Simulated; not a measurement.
PtSe$_{2}$: geometry relaxation (part 1 of 2)

The run: geometry relaxation of PtSe$_{2}$ (P-3m1, 3 atoms in the cell). Method and program: DFT PBEsol, scalar-relativistic, plane waves, PAW, no spin polarisation.

The structure derives from an entry of the Crystallography Open Database.

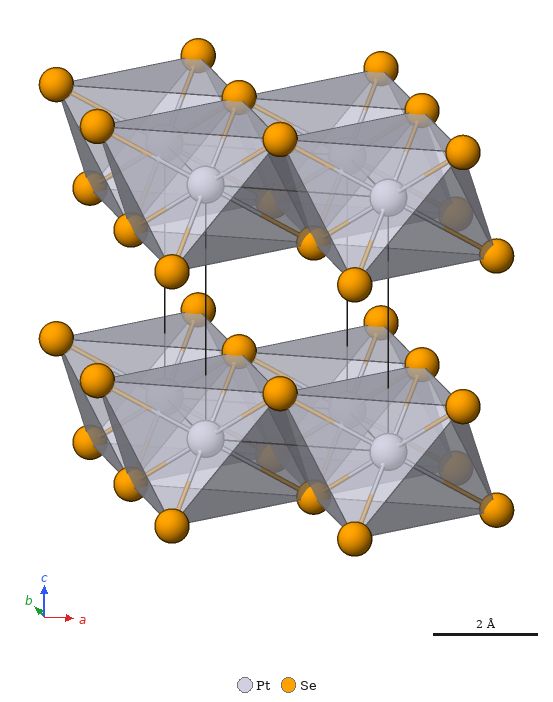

Figure 1. The starting structure (polyhedral view of the cell of the calculation, seen slightly off an axis; polyhedra are completed across the faces of the cell). An atom can appear more than once, as a periodic image.

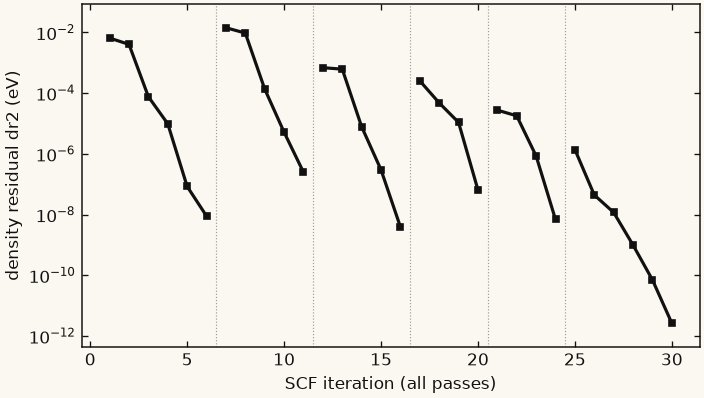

Figure 2. Convergence of the self-consistent field: density residual dr2 against the SCF iteration. The dotted lines part the SCF passes of the relaxation: geometry steps, rejected trials and re-solves on a re-selected basis. The 6 passes take 4 to 6 iterations each, 30 in all.

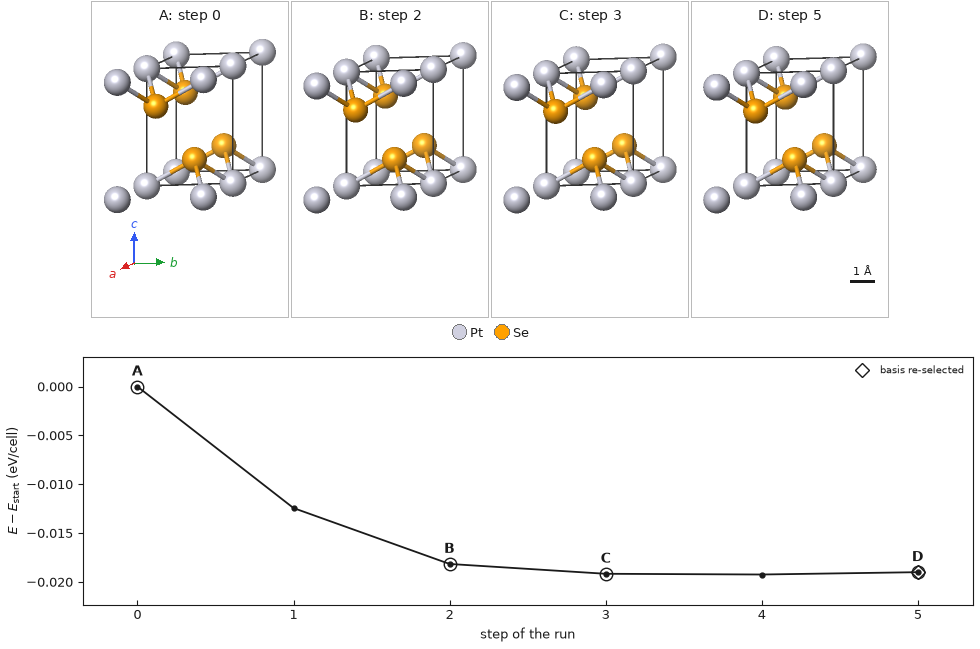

Figure 3. Frames of the relaxation (ball-and-stick view of the cell of the calculation, repeated 2 × 1 × 1, seen slightly off an axis) above the curves, on which the letters mark them (the first geometry is step 0 here and step 1 in the log).

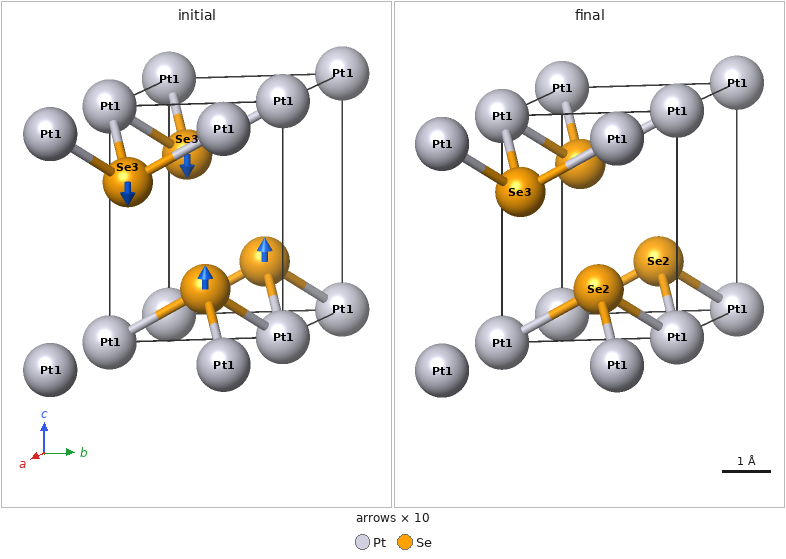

Figure 4. Before (left) and after (right) the relaxation, at one scale (ball-and-stick view of the cell of the calculation, repeated 2 × 1 × 1, seen slightly off an axis). The blue arrows give the displacements (without the part carried along by the change of the cell), magnified 10 times. The largest moves relative to the cell, 0.052 Å, are those of Se2 and Se3. Pt stays in place. The volume changes by −2.0 %, with a = b 3.724 → 3.761 Å (+1.0 %), c 5.062 → 4.863 Å (−3.9 %). Among the contacts that change: Pt1–Se2 2.495 → 2.514 Å. The space group stays P-3m1 (No. 164). The energy falls by 19.2 meV per cell of the calculation in 4 geometry steps. The largest force component goes from 0.3 to 0.0014 eV/Å. The pressure goes from 2.13 to −0.02 GPa. A last SCF at the same geometry on a re-selected plane-wave basis shifts the energy by +0.2 meV per cell of the calculation. (Atoms are counted from 1 in the order of the input.)

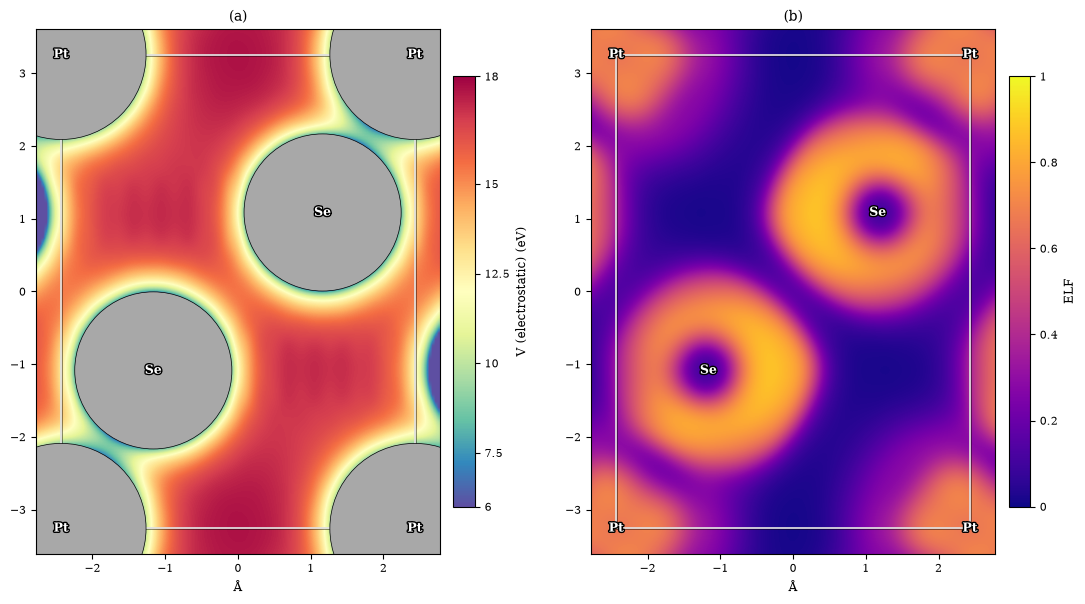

Figure 5. (a) electrostatic potential energy of an electron; (b) ELF on the (110) plane of the conventional cell. Grey discs, where drawn, cover atomic cores. Pt–Se (2.51 Å): the ELF is about 0.50 at the midpoint. The strong features right at Pt lie inside the PAW spheres (semicore, d or f shells) and say nothing about bonding. Outside the cores the potential energy rises away from the atoms and is highest about 2.4 Å from the nearest atoms; outside the discs it spans about 11 eV, and its zero is arbitrary. The plotted fields are those of the smooth pseudo-waves, so they aren't physical inside the PAW spheres.

The input and output of the run follow.

Input
```yaml
crystal:
  lattice:
    - [3.7240006046, 0.0, 0.0]
    - [-1.8620003023, 3.2250791273, 0.0]
    - [0.0, 0.0, 5.062]
  atoms:
    - { symbol: Pt, position: [0.0, 0.0, 0.0] }
    - { symbol: Se, position: [0.3333333333, 0.6666666667, 0.25] }
    - { symbol: Se, position: [0.6666666667, 0.3333333333, 0.75] }
basis:
  ecutwfc: 420
kpoints:
  mp_grid: { grid: [12, 12, 8] }
hamiltonian:
  xc: pbesol
scf:
  occupations: { method: gaussian, width: 0.1 }
output:
  forces: true
  stress: true
  eigenvalues: true
  write_density: true
  write_potential: true
  elf: true
  volumetric_format: npy
relax:
  adjacent_minimum: "off"
  f_tol: 0.005
  max_steps: 80
  cell: { stress_tol: 0.05 }
```

Launch command:
```bash
dft run input.yaml --threads 2 --pin off --max-ram 5120MiB --backend cpu --events-out ev --progress --plain --runs-dir out
```

Log
```
Engine: dft, x86_64-unknown-linux-gnu
Pseudopotentials: kind: paw
Pseudopotential: Pt, paw, valence charge 18, recommended cutoff 420 eV (normal), Pt.paw
Pseudopotential: Se, paw, valence charge 16, recommended cutoff 420 eV (normal), Se.paw
Functional definition: PBEsol
  exchange = pbesol_x
  correlation = pbesol_c
Crystal: 3 atoms, lattice volume = 60.796 Å³
Basis set: ecut = 420 eV, 1205 PW (Γ), exchange–correlation on 50×50×72 points (8 copies of the dense FFT grid, shifted against one another)
Bands: 30, of which v1, the nominal top of the filled ones, is band 25 counted from 1 (24 counted from 0)
Symmetry: 12 space group operations
Space group: P-3m1 (ITA 164), of the structure as read, at distance tolerance 3.9e-5 Å
k-points: 131 of 1152
Non-local potential: Pt, projectors of the file, l = 0: 3, l = 1: 2, l = 2: 2, l = 3: 1
Non-local potential: Se, projectors of the file, l = 0: 2, l = 1: 2, l = 2: 3, l = 3: 1
PAW form: soft (Blöchl's): semilocal exchange-correlation on the pseudo side does not see the compensation charge
PAW frozen core: Pt, regenerated for the run's functional, and the local potential with it (the file was generated under x = pbe(κ = 0.804, μ = 0.2195149727645171), c = pbe(β = 0.06672455060314922))
PAW frozen core: Se, regenerated for the run's functional, and the local potential with it (the file was generated under x = pbe(κ = 0.804, μ = 0.2195149727645171), c = pbe(β = 0.06672455060314922))
PAW one-centre angular grid: Pt, 590 points (default); XC on 64 Gauss nodes
PAW one-centre angular grid: Se, 590 points (default); XC on 64 Gauss nodes
Initial density: superposition of atomic densities (neutral atoms: chi_scale 0, normalization atom), corrected by the library's trained network
Initial wavefunctions: pseudopotential atomic-orbital guess
Functional: x = pbesol(κ = 0.804, μ = 0.12345679012345678), c = pbesol(β = 0.046)
SCF iter   1: F=—  HF=-23233.451577 eV  |F-HF|=—  |Δ(HF+E_count)|=         —  Δρ=3.40e-3  dr2=6.49e-3  ethr=1.77e-3  ⟨swp⟩=5.4  Hψ=15045  notcnv=0
preconditioner: auto → LDOS  [metal: Δε(μ)=0.026 eV  Ē_g=10.139 eV  σ=0.100 eV  W_gap=0.14  n_scr=22 (ndim 8)  ℏωp=22.3 eV  f_vac=0.035  D(μ)=0.72/eV (n_scr^D=2)  β→1.0]
SCF iter   2: F=—  HF=-23233.453263 eV  |F-HF|=—  |Δ(HF+E_count)|=   1.69e-3  Δρ=2.34e-3  dr2=4.02e-3  ethr=1.30e-5  ⟨swp⟩=2.0  Hψ=8601  notcnv=0  defer=71
SCF iter   3: F=—  HF=-23233.451510 eV  |F-HF|=—  |Δ(HF+E_count)|=   1.75e-3  Δρ=3.22e-4  dr2=7.59e-5  ethr=8.04e-6  ⟨swp⟩=2.0  Hψ=6979  notcnv=0  defer=71
SCF iter   4: F=—  HF=-23233.451501 eV  |F-HF|=—  |Δ(HF+E_count)|=   8.53e-6  Δρ=9.69e-5  dr2=9.73e-6  ethr=1.52e-7  ⟨swp⟩=2.1  Hψ=5375  notcnv=0  defer=71
iter 5 did not close the SCF: its close was put off for the readings that it lacked (scf_convergence_deferred on its scf_iter line)
SCF iter   5: F=-23233.451501 eV  HF=-23233.451501 eV  |F-HF|=9.17e-8  |Δ(HF+E_count)|=   4.85e-7  Δρ=1.53e-5  dr2=8.39e-8  ethr=1.95e-8  ⟨swp⟩=2.0  Hψ=5007  notcnv=0  defer=71
SCF iter   6: F=-23233.451501 eV  HF=-23233.451501 eV  |F-HF|=3.03e-9  |Δ(HF+E_count)|=   1.06e-7  Δρ=3.97e-6  dr2=8.87e-9  ethr=1.68e-10  ⟨swp⟩=7.8  Hψ=26230  notcnv=0
SCF 1 converged in 6 iterations: F = -23233.451501 eV  dr2 = 8.87e-9
  greatest PAW one-centre occupation: 1.000 electrons in one spin orbital (limit 2), on the Pt atom at site 0 (counted from 0), in its partial waves of l = 0
relax step   1: F+E_penalty+E_count = -23233.45150108 eV  Δ(F+E_penalty+E_count) = +0.000e0 eV  max|allowed force component| = 3.049e-1 eV/Å  Δτ_max = 0.0000 Å  P = +2.126 GPa  Ω = 60.796 Å³  (6 SCF iters, dr2 threshold 1.00e-7 eV, accepted)
Crystal: 3 atoms, lattice volume = 60.417 Å³
Basis set: ecut = 420 eV, 1181 PW (Γ), exchange–correlation on 50×50×72 points (8 copies of the dense FFT grid, shifted against one another)
Initial density: handed on by an earlier stage of this run
Initial wavefunctions: those handed on with the density
iter 1 solved again at ethr=2.86e-5 eV; its pass at ethr=3.10e-3 eV (dr2=1.43e-2 eV) is discarded
SCF iter   1: F=—  HF=-23233.467181 eV  |F-HF|=—  |Δ(HF+E_count)|=         —  Δρ=4.80e-3  dr2=1.42e-2  ethr=2.86e-5  ⟨swp⟩=1.0  Hψ=20712  notcnv=0
preconditioner: auto → LDOS  [metal: Δε(μ)=0.019 eV  Ē_g=10.006 eV  σ=0.100 eV  W_gap=0.10  n_scr=22 (ndim 8)  ℏωp=22.4 eV  f_vac=0.024  D(μ)=0.87/eV (n_scr^D=2)  β→1.0]
SCF iter   2: F=—  HF=-23233.466286 eV  |F-HF|=—  |Δ(HF+E_count)|=   8.94e-4  Δρ=2.73e-3  dr2=9.47e-3  ethr=2.85e-5  ⟨swp⟩=2.0  Hψ=7031  notcnv=0
SCF iter   3: F=—  HF=-23233.463991 eV  |F-HF|=—  |Δ(HF+E_count)|=   2.30e-3  Δρ=3.55e-4  dr2=1.36e-4  ethr=1.89e-5  ⟨swp⟩=2.1  Hψ=5554  notcnv=0
SCF iter   4: F=—  HF=-23233.463934 eV  |F-HF|=—  |Δ(HF+E_count)|=   5.72e-5  Δρ=1.00e-4  dr2=5.14e-6  ethr=2.71e-7  ⟨swp⟩=2.1  Hψ=6733  notcnv=0
SCF iter   5: F=-23233.463934 eV  HF=-23233.463934 eV  |F-HF|=5.18e-8  |Δ(HF+E_count)|=   5.93e-7  Δρ=2.17e-5  dr2=2.47e-7  ethr=6.00e-10  ⟨swp⟩=8.0  Hψ=30815  notcnv=0
SCF 2 converged in 5 iterations: F = -23233.463934 eV  dr2 = 2.47e-7
relax step   2: F+E_penalty+E_count = -23233.46393357 eV  Δ(F+E_penalty+E_count) = -1.243e-2 eV  max|allowed force component| = 2.057e-1 eV/Å  Δτ_max = 0.0556 Å  P = -1.208 GPa  Ω = 60.417 Å³  energy of the carried Pulay correction = +7.789e-5 eV  (5 SCF iters, dr2 threshold 3.00e-7 eV, accepted)
Crystal: 3 atoms, lattice volume = 60.100 Å³
iter 1 solved again at ethr=1.73e-6 eV; its pass at ethr=3.10e-3 eV (dr2=8.65e-4 eV) is discarded
SCF iter   1: F=—  HF=-23233.469786 eV  |F-HF|=—  |Δ(HF+E_count)|=         —  Δρ=1.13e-3  dr2=6.85e-4  ethr=1.73e-6  ⟨swp⟩=2.6  Hψ=22063  notcnv=0
preconditioner: auto → LDOS  [metal: Δε(μ)=0.020 eV  Ē_g=10.046 eV  σ=0.100 eV  W_gap=0.11  n_scr=22 (ndim 8)  ℏωp=22.5 eV  f_vac=0.023  D(μ)=0.83/eV (n_scr^D=2)  β→1.0]
SCF iter   2: F=—  HF=-23233.469829 eV  |F-HF|=—  |Δ(HF+E_count)|=   4.26e-5  Δρ=6.20e-4  dr2=6.15e-4  ethr=1.37e-6  ⟨swp⟩=3.0  Hψ=7496  notcnv=0
SCF iter   3: F=—  HF=-23233.469662 eV  |F-HF|=—  |Δ(HF+E_count)|=   1.67e-4  Δρ=1.07e-4  dr2=7.80e-6  ethr=1.23e-6  ⟨swp⟩=2.0  Hψ=5100  notcnv=0
SCF iter   4: F=—  HF=-23233.469656 eV  |F-HF|=—  |Δ(HF+E_count)|=   6.14e-6  Δρ=2.50e-5  dr2=2.96e-7  ethr=6.00e-10  ⟨swp⟩=8.7  Hψ=33931  notcnv=0
SCF iter   5: F=-23233.469656 eV  HF=-23233.469656 eV  |F-HF|=3.65e-9  |Δ(HF+E_count)|=   6.54e-8  Δρ=3.70e-6  dr2=3.90e-9  ethr=5.92e-10  ⟨swp⟩=6.9  Hψ=28085  notcnv=0
SCF 3 converged in 5 iterations: F = -23233.469656 eV  dr2 = 3.90e-9
relax step   3: F+E_penalty+E_count = -23233.46965589 eV  Δ(F+E_penalty+E_count) = -5.722e-3 eV  max|allowed force component| = 3.912e-2 eV/Å  Δτ_max = 0.0081 Å  P = -0.462 GPa  Ω = 60.100 Å³  energy of the carried Pulay correction = +1.435e-4 eV  (5 SCF iters, dr2 threshold 3.00e-7 eV, accepted)
```
